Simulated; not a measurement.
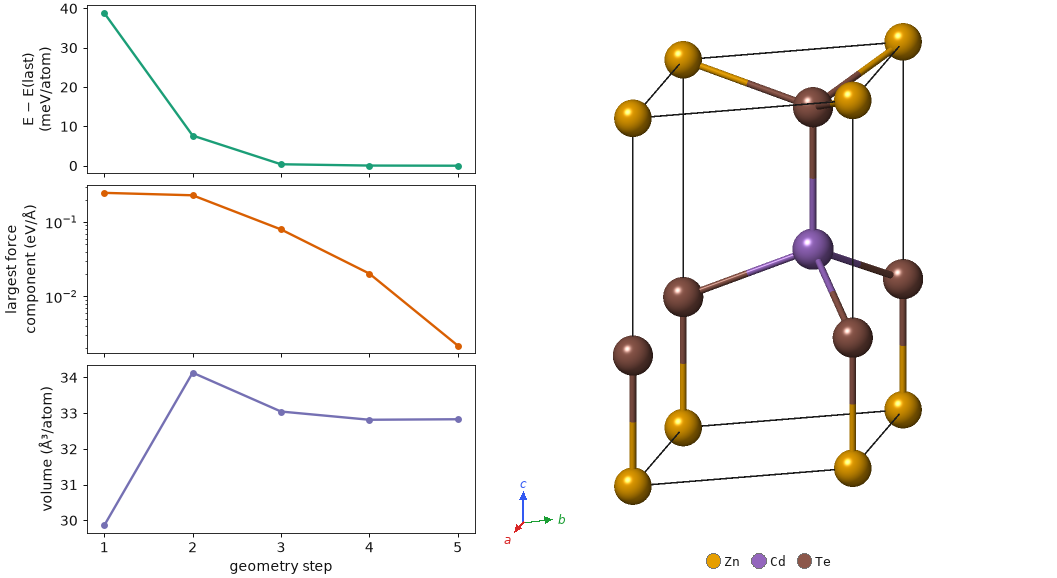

Beside the plot: the structure at the start.

History of a geometry optimisation. Atoms and cell relax. A closing SCF on a freshly chosen basis isn't drawn.

The run: ZnCdTe$_{2}$ (P3m1, 4 atoms in the cell), by the program, DFT PBE, scalar-relativistic, plane waves, PAW; cutoff 420 eV, 6×6×4 k-mesh, Gaussian smearing of 0.02 eV.

**How did it end, and what did it gain?**

The optimisation met its thresholds at geometry 5, counting the start as the first. The energy fell by about 39 meV/atom from the first step to the last. The largest force component goes from about 0.25 eV/Å at the start to 2.2 × 10⁻³ eV/Å at the end.

**Was the starting cell too large or too small?**

The volume grows from 29.9 to 32.8 Å³ per atom (+10 %), overshooting to 34.1 at step 2. The start was compressed.

Cost: the PBE cell relaxation behind this (4 atoms in its input) took 84 s (wall time) on one thread of Arm Neoverse V1, with a peak memory of 0.42 GiB. The host was shared, so the time is rough. The program was a development build.
